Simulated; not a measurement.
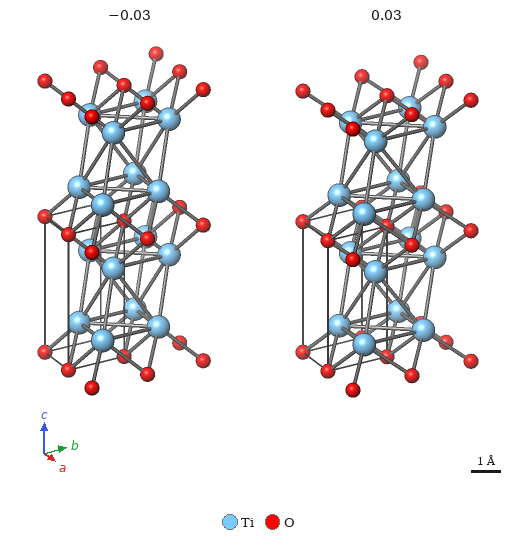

A crystal of Ti2O (set up in P-3m1), under biaxial strain in the a–b plane (c and atoms relaxed), with energies (extrapolated to zero smearing) counted from the relaxed crystal, which is the row at zero. The picture shows the first and the last member. A ball-and-stick model of the cell of the calculation, repeated 2 × 2 × 2 with one cell outlined, seen slightly off an axis.

Computed with an electronic-structure code: DFT r2SCAN, scalar-relativistic, plane waves, PAW. Settings: plane-wave cutoff 500 eV; k-point mesh 24 × 24 × 12; occupations gaussian; smearing width 0.1 eV; no spin polarisation; force threshold 0.008 eV/Å.

```json
{"strain": "−0.03", "energy (meV/atom)": "28.82", "a (Å)": "2.863", "c (Å)": "4.906"}
{"strain": "−0.02", "energy (meV/atom)": "12.67", "a (Å)": "2.892", "c (Å)": "4.874"}
{"strain": "−0.01", "energy (meV/atom)": "3.21", "a (Å)": "2.922", "c (Å)": "4.843"}
{"strain": "0.0", "energy (meV/atom)": "0.00", "a (Å)": "2.951", "c (Å)": "4.814"}
{"strain": "0.01", "energy (meV/atom)": "?", "a (Å)": "?", "c (Å)": "?"}
{"strain": "0.02", "energy (meV/atom)": "10.96", "a (Å)": "3.010", "c (Å)": "4.753"}
{"strain": "0.03", "energy (meV/atom)": "24.28", "a (Å)": "3.040", "c (Å)": "4.723"}
```

Fill in the missing row.

A parabola through three neighbouring rows (0.0, 0.02, 0.03) gives, with Lagrange weights, (0.3333)(0.00) + (1.0000)(10.96) + (−0.3333)(24.28) = 2.87 meV/atom. The calculation gives 2.71 meV/atom (a = 2.981 Å, c = 4.783 Å). The estimate is 0.16 meV/atom too high. From the first member to the last: Ti–Ti 2.863 → 3.040 Å, Ti–Ti 3.143 → 3.049 Å, Ti–Ti 2.777 → 2.838 Å.

The whole series:

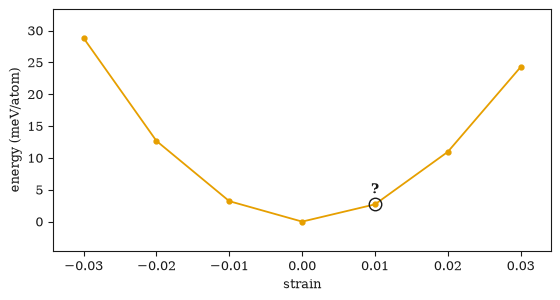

Whether another phase lies lower wasn't checked.

Wall time of the runs with 3 atoms in the input, where recorded: r2SCAN single point, 30 s on one thread of Intel Xeon Platinum 8488C (Sapphire Rapids); r2SCAN cell relaxation (6 runs), 1.8 to 3.3 min each on one thread of virtual AMD Turin (Zen 5). Launch command: `dft run input.yaml --threads 1 --pin off --max-ram 2560MiB --backend cpu --events-out ev --progress --plain --runs-dir out`. Each time covers all that its run computed. The hosts were shared with other jobs. The program was a development build.
